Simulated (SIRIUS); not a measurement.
AlRu

The calculation's input:

```
{
  "control": {
    "processing_unit": "cpu",
    "std_evp_solver_name": "lapack",
    "gen_evp_solver_name": "lapack",
    "verbosity": 2,
    "print_forces": true,
    "ortho_rf": true,
    "use_second_variation": true,
    "rmt_max": 3.0,
    "num_bands_to_print": 23,
    "save_wf": true
  },
  "parameters": {
    "electronic_structure_method": "full_potential_lapwlo",
    "xc_functionals": ["XC_GGA_X_PBE", "XC_GGA_C_PBE"],
    "core_relativity": "dirac",
    "valence_relativity": "iora",
    "num_fv_states": 23,
    "smearing": "fermi_dirac",
    "smearing_width": 0.0018374661,
    "pw_cutoff": 20,
    "gk_cutoff": 3.65,
    "lmax_apw": 10,
    "lmax_rho": 8,
    "lmax_pot": 8,
    "num_mag_dims": 0,
    "auto_rmt": 0,
    "ngridk": [9, 9, 9],
    "shiftk": [0, 0, 0],
    "num_dft_iter": 80,
    "energy_tol": 1e-07,
    "density_tol": 1e-05,
    "use_symmetry": true
  },
  "settings": {"tol_ne": 1e-10},
  "iterative_solver": {"type": "exact"},
  "mixer": {"type": "anderson", "beta": 0.5, "max_history": 8},
  "unit_cell": {
    "lattice_vectors": [[5.6533046744, 0.0, 0.0], [0.0, 5.6533046744, 0.0], [0.0, 0.0, 5.6533046744]],
    "atom_types": ["Al", "Ru"],
    "atom_files": {"Al": "Al.json", "Ru": "Ru.json"},
    "atoms": {"Al": [[-0.004324, -0.00883, 0.010019]], "Ru": [[0.497003, 0.511017, 0.487802]]}
  }
}
```

Run with:

```sh
OMP_NUM_THREADS=1 sirius.scf --input=sirius_start.json --output=start.json
OMP_NUM_THREADS=1 sirius.scf --input=sirius.json --output=output.json --task=1
```

Below, planes, directions and counts refer to the standardised cell (a = 2.99 Å, b = 4.23 Å, c = 4.23 Å, α = 90.00°, β = 90.00°, γ = 90.00°).

Space group Pm (the symbol depends on the tolerance); not relaxed (largest force 0.7 eV/Å).

Theory: SIRIUS 7.12.0, Kohn-Sham DFT of a periodic cell, PBE, all-electron FP-LAPW.

Question: What can the converged electron density tell about the bonding?

Answer: Al–Ru (2.60 Å): ρ is about 0.35 e/Å³ halfway, with its minimum of 0.28 e/Å³ about 0.9 Å from Al.

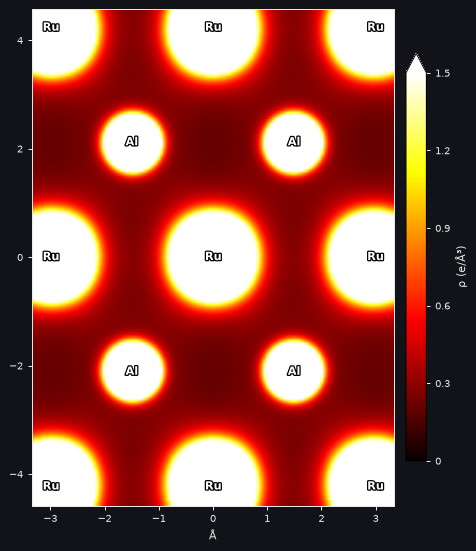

Computed electron density on the (001) plane of the standardised cell. 

Cost: the PBE single point behind this (2 atoms in its input) took 3.1 min of wall time on one thread of Arm Neoverse V1. The host was shared with other jobs.
